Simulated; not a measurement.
**Single-point calculation of ZnSe (part 1 of 2)**

ZnSe (32 atoms in the cell), computed with DFT PBE, scalar-relativistic, plane waves, PAW, no spin polarisation.

The structure derives from a Materials Project entry. It belongs to a series of runs on one base structure; here: the perfect crystal in a cell of 32 atoms.

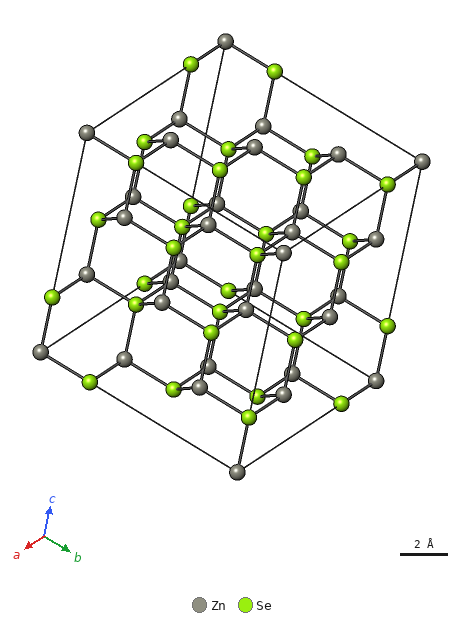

Fig. 1: The input geometry (ball-and-stick view of the cell of the calculation, seen at an oblique angle). Near neighbours in the crystal (not all of them lie inside the picture): Zn has 4 Se at 2.48 Å; Se has 4 Zn at 2.48 Å.

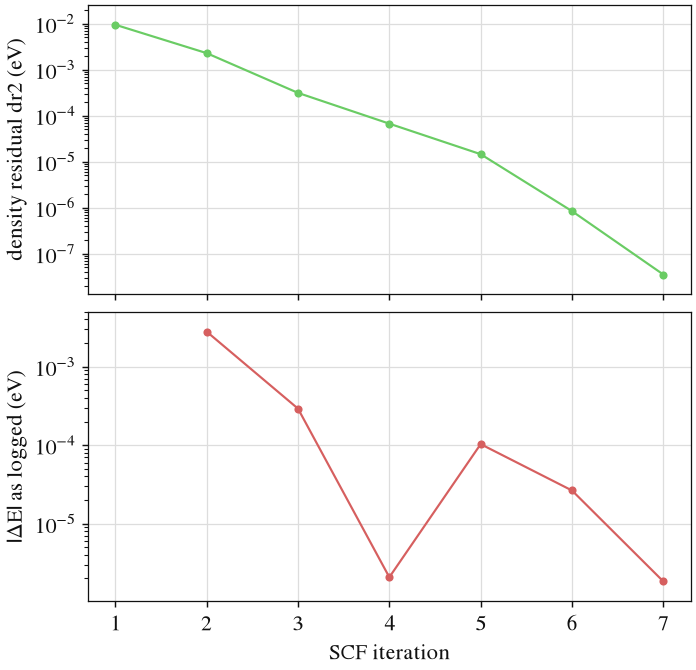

Fig. 2: Convergence of the self-consistent field: density residual dr2 and size of the energy change against the SCF iteration. The residual falls at every step.

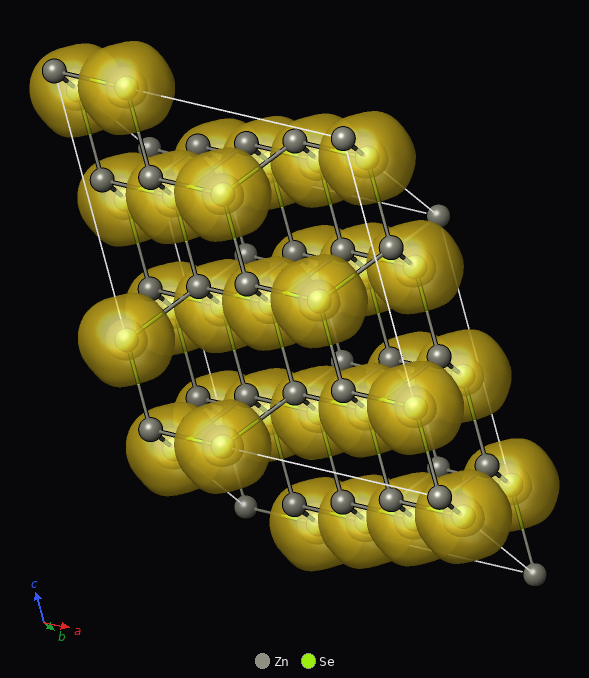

Fig. 3: Isosurface of the electron localisation function at 0.65 (yellow), seen at an oblique angle. Core shells and regions of very low density are left out. Sticks mark near contacts. The outline is the calculation cell. Along the contacts the grid gives the following. Zn–Se (2.48 Å): the ELF is about 0.60 at the midpoint. The plotted fields are those of the smooth pseudo-waves, so they aren't physical inside the PAW spheres.

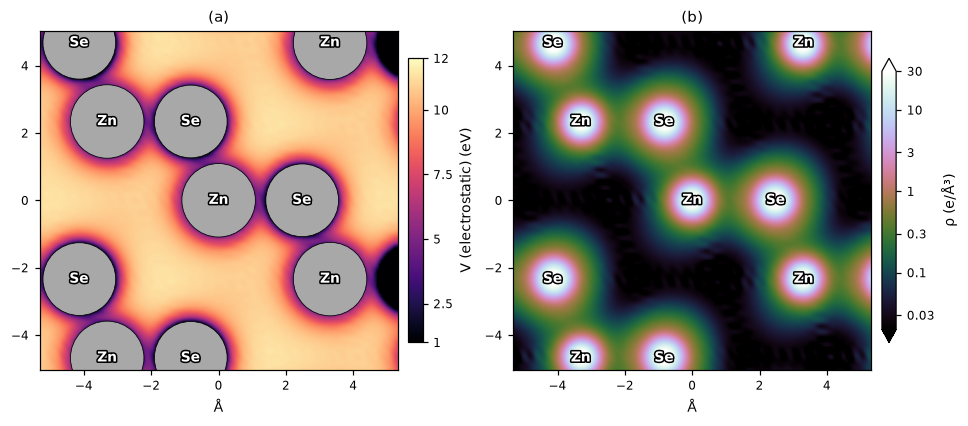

Fig. 4: (a) electrostatic potential (local pseudopotential plus Hartree) felt by an electron; (b) valence charge density (pseudo) on the (100) plane of the calculation cell. Grey discs, where drawn, cover atomic cores. The plane passes through Zn and Se nuclei. Zn–Se (2.48 Å): ρ at the midpoint is about 0.44 e/Å³. The density dies away to nearly zero in the voids. Outside the cores the potential energy rises away from the atoms and is highest about 2.3 Å from the nearest atoms; outside the discs it spans about 10 eV, and its zero is arbitrary.

The input and output of the run follow.

**Input file**
```yaml
crystal:
  lattice:
    - [-5.7317610682, 5.7317610682, -5.7317610682]
    - [5.7317610682, 5.7317610682, 5.7317610682]
    - [5.7317610682, -5.7317610682, -5.7317610682]
  atoms:
    - { symbol: Zn, position: [0.25, 0.25, 0.5] }
    - { symbol: Zn, position: [0.0, 0.5, 0.5] }
    - { symbol: Zn, position: [0.5, 0.25, 0.25] }
    - { symbol: Zn, position: [0.75, 0.75, 0.5] }
    - { symbol: Zn, position: [0.25, 0.5, 0.25] }
    - { symbol: Zn, position: [0.5, 0.0, 0.5] }
    - { symbol: Zn, position: [0.0, 0.75, 0.25] }
    - { symbol: Zn, position: [0.75, 0.25, 0.0] }
    - { symbol: Zn, position: [0.5, 0.5, 0.0] }
    - { symbol: Zn, position: [0.75, 0.0, 0.25] }
    - { symbol: Zn, position: [0.0, 0.25, 0.75] }
    - { symbol: Zn, position: [0.25, 0.75, 0.0] }
    - { symbol: Zn, position: [0.0, 0.0, 0.0] }
    - { symbol: Zn, position: [0.75, 0.5, 0.75] }
    - { symbol: Zn, position: [0.5, 0.75, 0.75] }
    - { symbol: Zn, position: [0.25, 0.0, 0.75] }
    - { symbol: Se, position: [0.25, 0.25, 0.75] }
    - { symbol: Se, position: [0.0, 0.5, 0.75] }
    - { symbol: Se, position: [0.5, 0.25, 0.5] }
    - { symbol: Se, position: [0.75, 0.75, 0.75] }
    - { symbol: Se, position: [0.25, 0.5, 0.5] }
    - { symbol: Se, position: [0.5, 0.0, 0.75] }
    - { symbol: Se, position: [0.0, 0.75, 0.5] }
    - { symbol: Se, position: [0.75, 0.25, 0.25] }
    - { symbol: Se, position: [0.5, 0.5, 0.25] }
    - { symbol: Se, position: [0.75, 0.0, 0.5] }
    - { symbol: Se, position: [0.0, 0.25, 0.0] }
    - { symbol: Se, position: [0.25, 0.75, 0.25] }
    - { symbol: Se, position: [0.0, 0.0, 0.25] }
    - { symbol: Se, position: [0.75, 0.5, 0.0] }
    - { symbol: Se, position: [0.5, 0.75, 0.0] }
    - { symbol: Se, position: [0.25, 0.0, 0.0] }
basis:
  ecutwfc: 420
  xc_grid: 2
kpoints:
  mp_grid: { grid: [3, 3, 3], shift: [0.0, 0.0, 0.0] }
hamiltonian:
  xc: pbe
scf:
  occupations: { method: gaussian, width: 0.01 }
output:
  forces: true
  stress: true
  eigenvalues: true
  write_density: true
  write_potential: true
  elf: true
  volumetric_format: npy
```

Command:
```bash
dft run input.yaml --threads 4 --pin off --max-ram 8192MiB --backend cpu --events-out ev --progress --plain --runs-dir out
```

**Output**
```
Engine: dft, x86_64-unknown-linux-gnu
Pseudopotentials: kind: paw
Pseudopotential: Zn, paw, valence charge 12, recommended cutoff 420 eV (normal), Zn.paw
Pseudopotential: Se, paw, valence charge 16, recommended cutoff 420 eV (normal), Se.paw
Functional definition: PBE
  parameter kappa = 0.804
  parameter beta = 0.06672455060314922
  exchange = pbe_x(kappa = kappa, mu = beta*pi^2/3)
  correlation = pbe_c(beta = beta)
Crystal: 32 atoms, lattice volume = 753.224 Å³
Basis set: ecut = 420 eV, 14771 PW (Γ), exchange–correlation on 144×144×144 points (8 copies of the dense FFT grid, shifted against one another)
Bands: 269, of which v1, the nominal top of the filled ones, is band 224 counted from 1 (223 counted from 0)
Symmetry: 384 space group operations
Space group: F-43m (ITA 216), of the structure as read, at distance tolerance 9.1e-5 Å
k-points: 4 of 27 (time reversal used)
Non-local potential: Zn, projectors of the file, l = 0: 2, l = 1: 2, l = 2: 3, l = 3: 1
Non-local potential: Se, projectors of the file, l = 0: 2, l = 1: 2, l = 2: 3, l = 3: 1
PAW form: soft (Blöchl's): semilocal exchange-correlation on the pseudo side does not see the compensation charge
PAW one-centre angular grid: Zn, 590 points (default); XC on 64 Gauss nodes
PAW one-centre angular grid: Se, 590 points (default); XC on 64 Gauss nodes
Initial density: superposition of atomic densities (neutral atoms: chi_scale 0, normalization atom), corrected by the library's trained network
Initial wavefunctions: pseudopotential atomic-orbital guess
Functional: x = pbe(κ = 0.804, μ = 0.2195149727645171), c = pbe(β = 0.06672455060314922)
SCF iter   1: F=—  HF=-140632.589731 eV  |F-HF|=—  |Δ(HF+E_count)|=         —  Δρ=8.59e-4  dr2=9.45e-3  ethr=1.77e-3  ⟨swp⟩=6.0  Hψ=4169  notcnv=0  defer=8
preconditioner: auto → Resta (q_TF=auto, 2.502 Å⁻¹)  ε∞=5.5  [insulator: Δε(μ)=1.147 eV  Ē_g=10.820 eV  σ=0.010 eV  W_gap=1.00  n_scr=200 (ndim 8)  ℏωp=23.0 eV  f_vac=0.130  D(μ)=0.00/eV (n_scr^D=0)  ε∞_Penn≈5.5]
SCF iter   2: F=—  HF=-140632.586929 eV  |F-HF|=—  |Δ(HF+E_count)|=   2.80e-3  Δρ=4.51e-4  dr2=2.28e-3  ethr=2.11e-6  ⟨swp⟩=2.0  Hψ=1841  notcnv=0  defer=154
SCF iter   3: F=—  HF=-140632.587221 eV  |F-HF|=—  |Δ(HF+E_count)|=   2.92e-4  Δρ=2.16e-4  dr2=3.12e-4  ethr=5.10e-7  ⟨swp⟩=2.0  Hψ=1517  notcnv=0  defer=154
SCF iter   4: F=—  HF=-140632.587219 eV  |F-HF|=—  |Δ(HF+E_count)|=   2.07e-6  Δρ=8.92e-5  dr2=6.68e-5  ethr=6.97e-8  ⟨swp⟩=2.0  Hψ=1486  notcnv=0  defer=154
SCF iter   5: F=—  HF=-140632.587116 eV  |F-HF|=—  |Δ(HF+E_count)|=   1.03e-4  Δρ=3.92e-5  dr2=1.45e-5  ethr=1.49e-8  ⟨swp⟩=2.0  Hψ=1498  notcnv=0  defer=154
SCF iter   6: F=—  HF=-140632.587142 eV  |F-HF|=—  |Δ(HF+E_count)|=   2.64e-5  Δρ=1.08e-5  dr2=8.38e-7  ethr=3.24e-9  ⟨swp⟩=2.0  Hψ=1498  notcnv=0  defer=154
SCF iter   7: F=-140632.587144 eV  HF=-140632.587144 eV  |F-HF|=6.34e-8  |Δ(HF+E_count)|=   1.83e-6  Δρ=2.47e-6  dr2=3.51e-8  ethr=2.23e-11  ⟨swp⟩=11.2  Hψ=8228  notcnv=0
SCF 1 converged in 7 iterations: F = -140632.587144 eV  dr2 = 3.51e-8
  greatest PAW one-centre occupation: 1.000 electrons in one spin orbital (limit 2), on the Se atom at site 31 (counted from 0), in its partial waves of l = 2
SCF converged after 7 iterations
Free energy (F): -140632.587144 eV
Harris-Foulkes:  -140632.587144 eV  (|F-HF|=6.34e-8)
Internal energy: -140632.587144 eV  (E = F + TS)
E sigma→0 (E₀):  -140632.587144 eV
Fermi energy:    6.900999 eV
--- Per-component energies (eV) ---
  E_band       = -6265.642642
  E_kinetic    = 3989.512966
  E_local      = -71063.711571  (includes V_loc(G=0)·N_el)
  E_nonlocal   = 299.022224
  E_hartree    = 32883.160754
  E_xc         = -3856.558383
  E_vxc        = -2394.603681  (∫ρ·V_xc dr)
  E_paw        = -59836.242379  (= ΣΔE_a)
  E_vpaw       = -2862.158604  (= ΣTr[D̂ρ^β])
  E_aug_tail   = -0.014960  (compensation charges beyond the density's cutoff)
  E_ewald      = -43047.755793
  E_smearing   = -0.000000  (= −TS)
  E_closure    = 0.000000  (closes the sum)
  Σ components = -140632.587144   (vs F -140632.587144, Δ=0.00e0)
--- Forces (eV/Å), atoms counted from 1 ---
  atom   1  Zn     0.00000000     0.00000000     0.00000000
  atom   2  Zn     0.00000000    -0.00000000    -0.00000000
  atom   3  Zn     0.00000000    -0.00000000    -0.00000000
  atom   4  Zn     0.00000000    -0.00000000     0.00000000
  atom   5  Zn     0.00000000     0.00000000     0.00000000
  atom   6  Zn     0.00000000    -0.00000000    -0.00000000
  atom   7  Zn     0.00000000     0.00000000    -0.00000000
  atom   8  Zn     0.00000000    -0.00000000     0.00000000
  atom   9  Zn     0.00000000    -0.00000000    -0.00000000
  atom  10  Zn     0.00000000    -0.00000000     0.00000000
  atom  11  Zn     0.00000000    -0.00000000    -0.00000000
  atom  12  Zn     0.00000000     0.00000000    -0.00000000
  atom  13  Zn     0.00000000     0.00000000    -0.00000000
  atom  14  Zn     0.00000000    -0.00000000     0.00000000
  atom  15  Zn     0.00000000    -0.00000000    -0.00000000
  atom  16  Zn     0.00000000    -0.00000000    -0.00000000
  atom  17  Se    -0.00000000     0.00000000    -0.00000000
  atom  18  Se     0.00000000     0.00000000    -0.00000000
  atom  19  Se     0.00000000     0.00000000     0.00000000
  atom  20  Se    -0.00000000     0.00000000     0.00000000
  atom  21  Se     0.00000000     0.00000000    -0.00000000
  atom  22  Se    -0.00000000     0.00000000     0.00000000
  atom  23  Se     0.00000000     0.00000000    -0.00000000
  atom  24  Se     0.00000000     0.00000000     0.00000000
  atom  25  Se     0.00000000     0.00000000     0.00000000
  atom  26  Se     0.00000000     0.00000000     0.00000000
  atom  27  Se    -0.00000000     0.00000000    -0.00000000
  atom  28  Se    -0.00000000     0.00000000    -0.00000000
  atom  29  Se     0.00000000     0.00000000    -0.00000000
  atom  30  Se     0.00000000     0.00000000     0.00000000
  atom  31  Se    -0.00000000     0.00000000     0.00000000
  atom  32  Se    -0.00000000     0.00000000    -0.00000000
  max |Σ_I F_I| component: 4.57e-17 eV/Å
--- Stress (GPa, compression-positive) ---
        0.028263       0.000000      -0.000000
        0.000000       0.028263      -0.000000
       -0.000000      -0.000000       0.028263
  P = ⅓ Tr σ = 0.0283 GPa (0.283 kbar)
--- Band table (eV) ---
```

Time and hardware: the PBE single point behind this (32 atoms in its input) took 1.8 min (wall time) on 4 threads of AMD EPYC (Zen 3), with a peak memory of 3.5 GiB. The host was shared with other jobs. The program was a development build.
